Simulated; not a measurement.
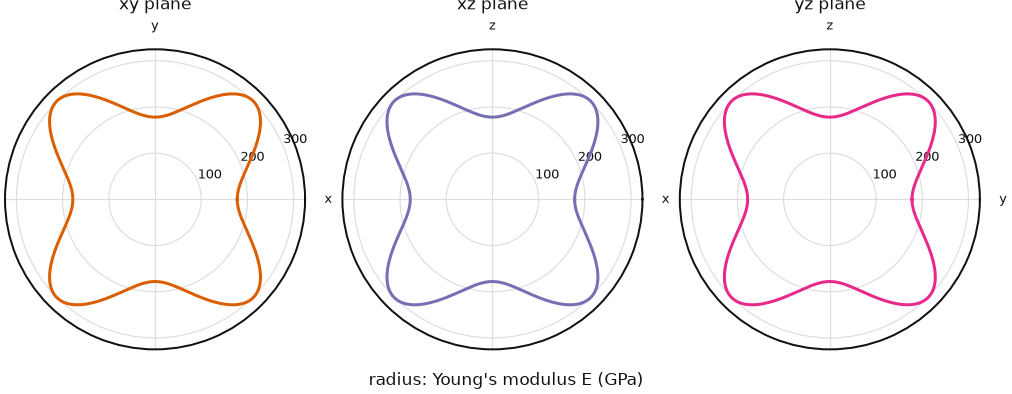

The picture above shows the Young's modulus as a function of direction in the xy, xz and yz planes.

Calculation: elastic stress-strain coefficients at zero temperature from small strains of the given cell, Voigt order xx yy zz yz xz xy, Cartesian axes of the cell vectors; plane waves with PAW datasets, Γ-centred k mesh. Level: LDA, no spin polarisation.

### For which of these solids was it computed?
A. ZnO, P6_3mc (No. 186), 11.3 Å³/atom, ions relaxed
B. ScAl, Pm-3m (No. 221), 18.1 Å³/atom, ions relaxed
C. AlGa₃N₄, P-43m (No. 215), 10.8 Å³/atom, ions relaxed

C, AlGa₃N₄: E along x, y, z: 178, 178, 178 GPa. The others give: ScAl, E along x, y, z: 32.9, 32.9, 32.9 GPa; ZnO, E along x, y, z: 121, 121, 153 GPa.

For ScAl, limits of the calculation: metal sensitive to the k mesh.

Cost: 3 timed runs behind this (LDA elastic-constant; inputs of 2 to 8 atoms) took 38 s to 5.8 min of wall time each, on 1 to 2 threads of various Intel Xeon processors. The hosts were shared with other jobs. The program was a development build.
